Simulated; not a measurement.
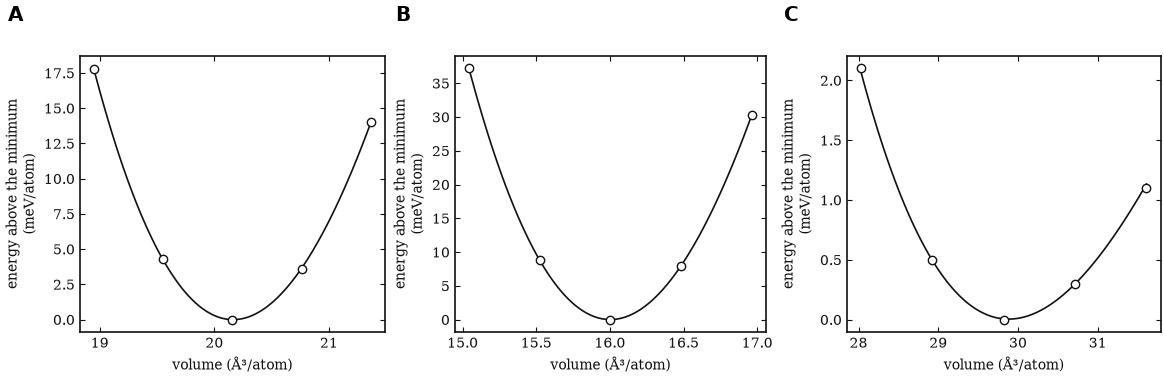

Each panel shows the energy above the minimum against volume for one of these solids: NbP, I4_1md (No. 109); Se, P3_121 (No. 152); ZnS, F-43m (No. 216).

Method: third-order Birch-Murnaghan fit to density functional energies at scaled volumes of the given relaxed cell, shape and atoms relaxed at each volume (as far as symmetry leaves them free); energies count from the fitted minimum; plane waves with PAW datasets, Γ-centred k mesh. Level: PBE, no spin polarisation.

Q: Match the panels to the solids.

A: A is ZnS (energy above the minimum from 0.0 meV/atom to 17.8 meV/atom, V0 20.16 Å³/atom, B0 69.5 GPa); B is NbP (energy above the minimum from 0.0 meV/atom to 37.2 meV/atom, V0 16 Å³/atom, B0 186 GPa); C is Se (energy above the minimum from 0.0 meV/atom to 2.1 meV/atom, V0 29.88 Å³/atom, B0 4.53 GPa).

For Se, limits of the calculation: pressure derivative unusual; weakly bound, no dispersion correction.

Time and hardware: 15 of the runs behind this (inputs of 2 to 4 atoms) took 2.6 s to 5 min of wall time each (median 32 s), on 1 to 2 threads of various AMD EPYC and Arm Neoverse processors. The hosts were shared, so the times are rough. The program was a development build.
